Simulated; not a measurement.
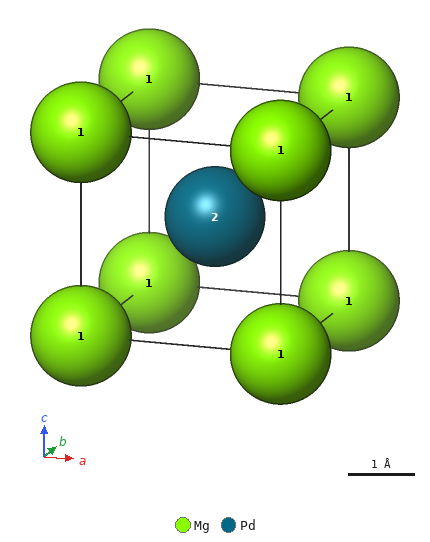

The input geometry (spheres-only view of the cell of the calculation, seen slightly off an axis; atoms are numbered from 1 in the order of the input).

# Run report: MgPd, geometry relaxation (part 1 of 2)

- system: MgPd (Pm-3m, 2 atoms in the cell)
- method: DFT with PBE, PAW plane waves, no spin polarisation

The structure derives from an entry of the Crystallography Open Database. It belongs to a series of runs on one base structure; here: semilocal partner. Figures and captions count atoms from 1; the log counts them from 0 in places.

## What the program printed
```
Warning: checkpoint.read: basis.xc_grid differs: saved 1, current 2 (points along each axis for each point of the dense box; where the key is left out runs that use forces, runs that use the stress, dielectric runs by a finite field, finite-displacement phonons, runs of phonons.displacement_patterns under a GGA or a meta-GGA, phonons by method: dfpt, dielectric runs by the response, runs on support functions, runs on PAW files under a meta-GGA or a hybrid on one, runs at kind: all_electron or under a hybrid on a GGA, runs under a text's formulas of a gradient, and runs on PAW files that evaluate rPW86 or Becke's exchange or LYP's correlation can take a finer level, which can go by the root key accuracy; a number is taken as typed: the saved number, typed, holds this deck to the state's level, where the deck is accepted there); the SCF iterates at this deck's level from the saved density; a trajectory continued from that state goes on on another energy surface; basis.xc_grid: 1, typed and accepted, keeps it on the saved one
Engine: dft, x86_64-unknown-linux-gnu
Pseudopotentials: kind: paw
Pseudopotential: Mg, paw, valence charge 10, recommended cutoff 420 eV (normal), Mg.paw
Pseudopotential: Pd, paw, valence charge 18, recommended cutoff 420 eV (normal), Pd.paw
Functional definition: PBE
  parameter kappa = 0.804
  parameter beta = 0.06672455060314922
  exchange = pbe_x(kappa = kappa, mu = beta*pi^2/3)
  correlation = pbe_c(beta = beta)
Crystal: 2 atoms, lattice volume = 32.914 Å³
Basis set: ecut = 420 eV, 619 PW (Γ), exchange–correlation on 48×48×48 points (8 copies of the dense FFT grid, shifted against one another)
Bands: 18, of which v1, the nominal top of the filled ones, is band 14 counted from 1 (13 counted from 0)
Symmetry: 48 space group operations
Space group: Pm-3m (ITA 221), of the structure as read, at distance tolerance 9.6e-4 Å
k-points: 56 of 1000
Non-local potential: Mg, projectors of the file, l = 0: 3, l = 1: 2, l = 2: 1
Non-local potential: Pd, projectors of the file, l = 0: 2, l = 1: 2, l = 2: 2, l = 3: 1
PAW form: soft (Blöchl's): semilocal exchange-correlation on the pseudo side does not see the compensation charge
PAW one-centre angular grid: Mg, 110 points (default); XC on 64 Gauss nodes
PAW one-centre angular grid: Pd, 590 points (default); XC on 64 Gauss nodes
Initial density: read from a saved state, or passed on in memory by an earlier SCF of this step, an earlier step, the calling program or the single point that the run made first
Initial wavefunctions: pseudopotential atomic-orbital guess
Functional: x = pbe(κ = 0.804, μ = 0.2195149727645171), c = pbe(β = 0.06672455060314922)
iter 1 solved again at ethr=1.50e-5 eV; its pass at ethr=3.10e-3 eV (dr2=4.20e-3 eV) is discarded
SCF iter   1: F=—  HF=-8898.111512 eV  |F-HF|=—  |Δ(HF+E_count)|=         —  Δρ=3.77e-3  dr2=4.19e-3  ethr=1.50e-5  ⟨swp⟩=1.8  Hψ=6111  notcnv=0
preconditioner: auto → none  [metal: Δε(μ)=0.031 eV  Ē_g=8.984 eV  σ=0.100 eV  W_gap=0.08  n_scr=6 (ndim 8)  ℏωp=22.4 eV  f_vac=0.000  D(μ)=0.85/eV (n_scr^D=6)]
SCF iter   2: F=—  HF=-8898.110771 eV  |F-HF|=—  |Δ(HF+E_count)|=   7.41e-4  Δρ=9.18e-4  dr2=1.20e-4  ethr=1.50e-5  ⟨swp⟩=2.1  Hψ=1215  notcnv=0
SCF iter   3: F=—  HF=-8898.110763 eV  |F-HF|=—  |Δ(HF+E_count)|=   7.93e-6  Δρ=3.12e-4  dr2=1.31e-5  ethr=4.27e-7  ⟨swp⟩=1.1  Hψ=1018  notcnv=0
SCF iter   4: F=—  HF=-8898.110746 eV  |F-HF|=—  |Δ(HF+E_count)|=   1.69e-5  Δρ=1.24e-5  dr2=2.10e-8  ethr=4.70e-8  ⟨swp⟩=1.8  Hψ=1184  notcnv=0
iter 5 did not close the SCF: its close was put off for the readings that it lacked (scf_convergence_deferred on its scf_iter line)
SCF iter   5: F=-8898.110746 eV  HF=-8898.110746 eV  |F-HF|=4.73e-11  |Δ(HF+E_count)|=   2.39e-8  Δρ=1.50e-6  dr2=1.82e-10  ethr=7.50e-11  ⟨swp⟩=2.0  Hψ=1744  notcnv=0
SCF iter   6: F=-8898.110746 eV  HF=-8898.110746 eV  |F-HF|=3.64e-11  |Δ(HF+E_count)|=  2.91e-11  Δρ=3.39e-7  dr2=2.09e-11  ethr=1.00e-12  ⟨swp⟩=4.1  Hψ=4874  notcnv=0
SCF 1 converged in 6 iterations: F = -8898.110746 eV  dr2 = 2.09e-11
  greatest PAW one-centre occupation: 1.000 electrons in one spin orbital (limit 2), on the Mg atom at site 0 (counted from 0), in its partial waves of l = 0
relax step   1: F+E_penalty+E_count = -8898.11074608 eV  Δ(F+E_penalty+E_count) = +0.000e0 eV  max|allowed force component| = 1.625e-29 eV/Å  Δτ_max = 0.0000 Å  P = -1.478 GPa  Ω = 32.914 Å³  (6 SCF iters, dr2 threshold 1.00e-7 eV, accepted)
Crystal: 2 atoms, lattice volume = 28.331 Å³
Basis set: ecut = 420 eV, 515 PW (Γ), exchange–correlation on 48×48×48 points (8 copies of the dense FFT grid, shifted against one another)
Initial density: handed on by an earlier stage of this run
Initial wavefunctions: those handed on with the density
iter 1 solved again at ethr=1.64e-3 eV; its pass at ethr=3.10e-3 eV (dr2=4.61e-1 eV) is discarded
SCF iter   1: F=—  HF=-8898.028211 eV  |F-HF|=—  |Δ(HF+E_count)|=         —  Δρ=3.33e-2  dr2=4.61e-1  ethr=1.64e-3  ⟨swp⟩=1.0  Hψ=5806  notcnv=0
preconditioner: auto → none  [metal: Δε(μ)=0.084 eV  Ē_g=9.891 eV  σ=0.100 eV  W_gap=0.21  n_scr=6 (ndim 8)  ℏωp=24.2 eV  f_vac=0.000  D(μ)=0.85/eV (n_scr^D=6)]
SCF iter   2: F=—  HF=-8897.934971 eV  |F-HF|=—  |Δ(HF+E_count)|=   9.32e-2  Δρ=8.79e-3  dr2=3.16e-2  ethr=1.64e-3  ⟨swp⟩=2.2  Hψ=1431  notcnv=0
SCF iter   3: F=—  HF=-8897.926236 eV  |F-HF|=—  |Δ(HF+E_count)|=   8.74e-3  Δρ=2.19e-3  dr2=1.97e-3  ethr=1.13e-4  ⟨swp⟩=1.9  Hψ=1527  notcnv=0
SCF iter   4: F=—  HF=-8897.925734 eV  |F-HF|=—  |Δ(HF+E_count)|=   5.02e-4  Δρ=2.77e-4  dr2=5.92e-6  ethr=7.05e-6  ⟨swp⟩=2.0  Hψ=1241  notcnv=0
SCF iter   5: F=—  HF=-8897.925745 eV  |F-HF|=—  |Δ(HF+E_count)|=   1.10e-5  Δρ=3.13e-5  dr2=1.79e-7  ethr=2.11e-8  ⟨swp⟩=2.1  Hψ=1783  notcnv=0
SCF iter   6: F=-8897.925745 eV  HF=-8897.925745 eV  |F-HF|=1.85e-8  |Δ(HF+E_count)|=   4.94e-8  Δρ=9.68e-6  dr2=1.16e-8  ethr=6.38e-10  ⟨swp⟩=5.9  Hψ=6844  notcnv=0
SCF 2 converged in 6 iterations: F = -8897.925745 eV  dr2 = 1.16e-8
relax step   2: F+E_penalty+E_count = -8897.92574498 eV  Δ(F+E_penalty+E_count) = +1.850e-1 eV  max|allowed force component| = 5.259e-30 eV/Å  Δτ_max = 0.0000 Å  P = +16.913 GPa  Ω = 28.331 Å³  energy of the carried Pulay correction = +9.370e-4 eV  (6 SCF iters, dr2 threshold 2.00e-7 eV, accepted)
Crystal: 2 atoms, lattice volume = 27.685 Å³
iter 1 solved again at ethr=3.96e-5 eV; its pass at ethr=3.10e-3 eV (dr2=1.11e-2 eV) is discarded
SCF iter   1: F=—  HF=-8897.852133 eV  |F-HF|=—  |Δ(HF+E_count)|=         —  Δρ=5.10e-3  dr2=1.05e-2  ethr=3.96e-5  ⟨swp⟩=1.0  Hψ=5424  notcnv=0
preconditioner: auto → none  [metal: Δε(μ)=0.175 eV  Ē_g=10.330 eV  σ=0.100 eV  W_gap=0.36  n_scr=6 (ndim 8)  ℏωp=24.4 eV  f_vac=0.000  D(μ)=0.90/eV (n_scr^D=6)]
SCF iter   2: F=—  HF=-8897.849959 eV  |F-HF|=—  |Δ(HF+E_count)|=   2.17e-3  Δρ=1.39e-3  dr2=7.13e-4  ethr=3.75e-5  ⟨swp⟩=1.9  Hψ=1165  notcnv=0
SCF iter   3: F=—  HF=-8897.849749 eV  |F-HF|=—  |Δ(HF+E_count)|=   2.10e-4  Δρ=3.54e-4  dr2=4.98e-5  ethr=2.55e-6  ⟨swp⟩=1.7  Hψ=1078  notcnv=0
SCF iter   4: F=—  HF=-8897.849743 eV  |F-HF|=—  |Δ(HF+E_count)|=   5.90e-6  Δρ=4.72e-5  dr2=1.84e-7  ethr=1.78e-7  ⟨swp⟩=2.0  Hψ=1260  notcnv=0
iter 5 did not close the SCF: its close was put off for the readings that it lacked (scf_convergence_deferred on its scf_iter line)
SCF iter   5: F=-8897.849743 eV  HF=-8897.849743 eV  |F-HF|=6.06e-10  |Δ(HF+E_count)|=   9.09e-8  Δρ=5.69e-6  dr2=2.83e-9  ethr=6.58e-10  ⟨swp⟩=2.0  Hψ=1755  notcnv=0
SCF iter   6: F=-8897.849743 eV  HF=-8897.849743 eV  |F-HF|=7.28e-12  |Δ(HF+E_count)|=  4.75e-10  Δρ=9.29e-7  dr2=1.14e-10  ethr=1.01e-11  ⟨swp⟩=4.4  Hψ=5380  notcnv=0
SCF 3 converged in 6 iterations: F = -8897.849743 eV  dr2 = 1.14e-10
relax step   3: F+E_penalty+E_count = -8897.84974302 eV  Δ(F+E_penalty+E_count) = +7.600e-2 eV  max|allowed force component| = 5.177e-30 eV/Å  Δτ_max = 0.0000 Å  P = +20.920 GPa  Ω = 27.685 Å³  energy of the carried Pulay correction = +1.081e-3 eV  (6 SCF iters, dr2 threshold 2.00e-7 eV, accepted)
Crystal: 2 atoms, lattice volume = 27.831 Å³
iter 1 solved again at ethr=1.68e-6 eV; its pass at ethr=3.10e-3 eV (dr2=4.71e-4 eV) is discarded
SCF iter   1: F=—  HF=-8897.868431 eV  |F-HF|=—  |Δ(HF+E_count)|=         —  Δρ=1.15e-3  dr2=5.44e-4  ethr=1.68e-6  ⟨swp⟩=2.6  Hψ=5140  notcnv=0
preconditioner: auto → none  [metal: Δε(μ)=0.056 eV  Ē_g=10.327 eV  σ=0.100 eV  W_gap=0.14  n_scr=6 (ndim 8)  ℏωp=24.4 eV  f_vac=0.000  D(μ)=0.89/eV (n_scr^D=6)]
SCF iter   2: F=—  HF=-8897.868320 eV  |F-HF|=—  |Δ(HF+E_count)|=   1.11e-4  Δρ=3.15e-4  dr2=3.57e-5  ethr=1.68e-6  ⟨swp⟩=2.1  Hψ=1167  notcnv=0
SCF iter   3: F=—  HF=-8897.868313 eV  |F-HF|=—  |Δ(HF+E_count)|=   7.05e-6  Δρ=8.26e-5  dr2=2.85e-6  ethr=1.27e-7  ⟨swp⟩=1.6  Hψ=1075  notcnv=0
iter 4 did not close the SCF: its close was put off for the readings that it lacked (scf_convergence_deferred on its scf_iter line)
SCF iter   4: F=-8897.868312 eV  HF=-8897.868312 eV  |F-HF|=1.06e-9  |Δ(HF+E_count)|=   7.20e-7  Δρ=1.23e-5  dr2=1.43e-8  ethr=1.02e-8  ⟨swp⟩=2.0  Hψ=1235  notcnv=0
iter 5 did not close the SCF: its close was put off for the readings that it lacked (scf_convergence_deferred on its scf_iter line)
SCF iter   5: F=-8897.868312 eV  HF=-8897.868312 eV  |F-HF|=2.51e-10  |Δ(HF+E_count)|=   2.57e-9  Δρ=1.64e-6  dr2=3.60e-10  ethr=5.09e-11  ⟨swp⟩=2.1  Hψ=1623  notcnv=0
SCF iter   6: F=-8897.868312 eV  HF=-8897.868312 eV  |F-HF|=5.46e-12  |Δ(HF+E_count)|=  5.64e-11  Δρ=2.83e-7  dr2=1.24e-11  ethr=1.28e-12  ⟨swp⟩=4.0  Hψ=5133  notcnv=0
SCF 4 converged in 6 iterations: F = -8897.868312 eV  dr2 = 1.24e-11
relax step   4: F+E_penalty+E_count = -8897.86831209 eV  Δ(F+E_penalty+E_count) = -1.857e-2 eV  max|allowed force component| = 3.106e-30 eV/Å  Δτ_max = 0.0000 Å  P = +19.975 GPa  Ω = 27.831 Å³  energy of the carried Pulay correction = +1.048e-3 eV  (6 SCF iters, dr2 threshold 2.00e-7 eV, accepted)
Initial wavefunctions: pseudopotential atomic-orbital guess (no wavefunctions were taken with the density)
iter 1 solved again at ethr=1.96e-8 eV; its pass at ethr=3.10e-3 eV (dr2=5.49e-6 eV) is discarded
SCF iter   1: F=—  HF=-8897.866702 eV  |F-HF|=—  |Δ(HF+E_count)|=         —  Δρ=3.76e-4  dr2=6.33e-6  ethr=1.96e-8  ⟨swp⟩=3.0  Hψ=7226  notcnv=0
preconditioner: auto → none  [metal: Δε(μ)=0.044 eV  Ē_g=10.317 eV  σ=0.100 eV  W_gap=0.11  n_scr=6 (ndim 8)  ℏωp=24.4 eV  f_vac=0.000  D(μ)=0.89/eV (n_scr^D=6)]
SCF iter   2: F=—  HF=-8897.866713 eV  |F-HF|=—  |Δ(HF+E_count)|=   1.10e-5  Δρ=1.74e-4  dr2=1.40e-6  ethr=1.96e-8  ⟨swp⟩=2.0  Hψ=1778  notcnv=0
SCF iter   3: F=—  HF=-8897.866714 eV  |F-HF|=—  |Δ(HF+E_count)|=   9.77e-7  Δρ=3.13e-5  dr2=1.26e-7  ethr=5.00e-9  ⟨swp⟩=2.1  Hψ=1369  notcnv=0
SCF iter   4: F=—  HF=-8897.866714 eV  |F-HF|=—  |Δ(HF+E_count)|=   4.59e-8  Δρ=7.26e-6  dr2=5.34e-9  ethr=4.50e-10  ⟨swp⟩=2.0  Hψ=1650  notcnv=0
SCF iter   5: F=—  HF=-8897.866714 eV  |F-HF|=—  |Δ(HF+E_count)|=   5.67e-9  Δρ=5.46e-7  dr2=5.34e-11  ethr=1.91e-11  ⟨swp⟩=2.2  Hψ=1375  notcnv=0
SCF iter   6: F=-8897.866714 eV  HF=-8897.866714 eV  |F-HF|=1.82e-12  |Δ(HF+E_count)|=  2.55e-11  Δρ=7.66e-8  dr2=4.80e-13  ethr=1.00e-12  ⟨swp⟩=5.0  Hψ=3991  notcnv=0
SCF 5 converged in 6 iterations: F = -8897.866714 eV  dr2 = 4.80e-13
relax step   5: F+E_penalty+E_count = -8897.86671437 eV  Δ(F+E_penalty+E_count) = +1.598e-3 eV  max|allowed force component| = 5.308e-30 eV/Å  Δτ_max = 0.0000 Å  P = +19.998 GPa  Ω = 27.831 Å³  stress off target by 1.99e-3 GPa  SCF on the basis re-selected at this cell (its energy is not comparable with the rows above)  (6 SCF iters)
```

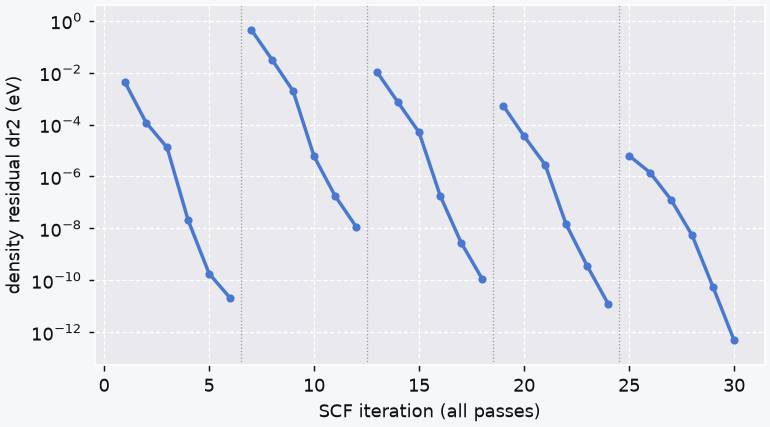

Convergence of the self-consistent field: density residual dr2 against the SCF iteration. The dotted lines part the SCF passes of the relaxation: geometry steps, rejected trials and re-solves on a re-selected basis. The 5 passes take 6 iterations each, 30 in all.

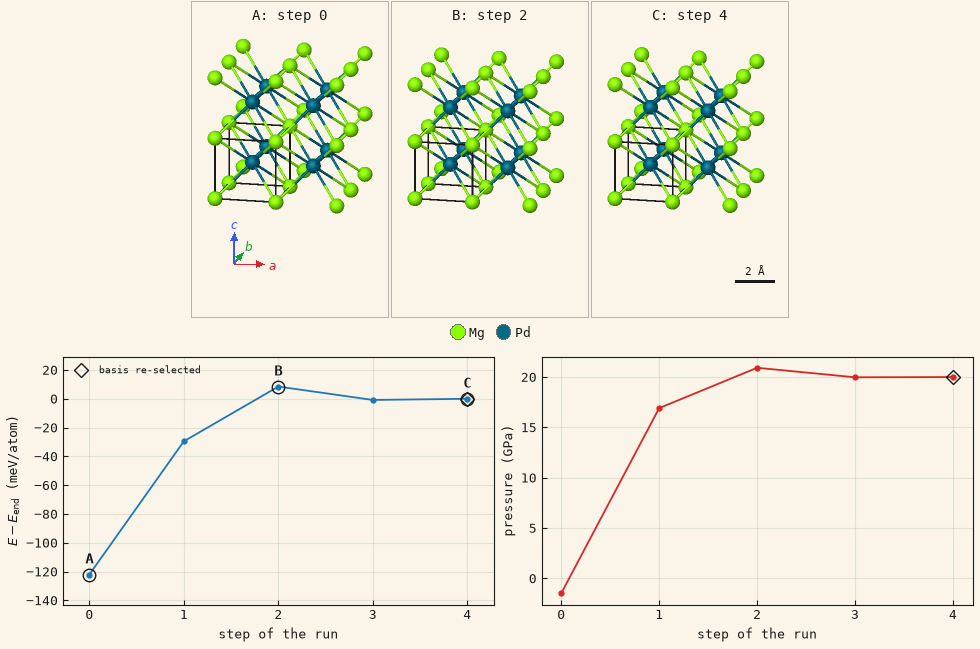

Frames of the relaxation (ball-and-stick view of the cell of the calculation, repeated 2 × 2 × 2, seen slightly off an axis) above the curves, on which the letters mark them (the first geometry is step 0 here and step 1 in the log).

The run behind this (2 atoms in its input) needed 16 s of wall time on 2 threads (processor not recorded). Command: `dft run input.yaml --threads 2 --pin off --max-ram 2560MiB --backend cpu --events-out ev --progress --plain --runs-dir out`. The program was a development build.
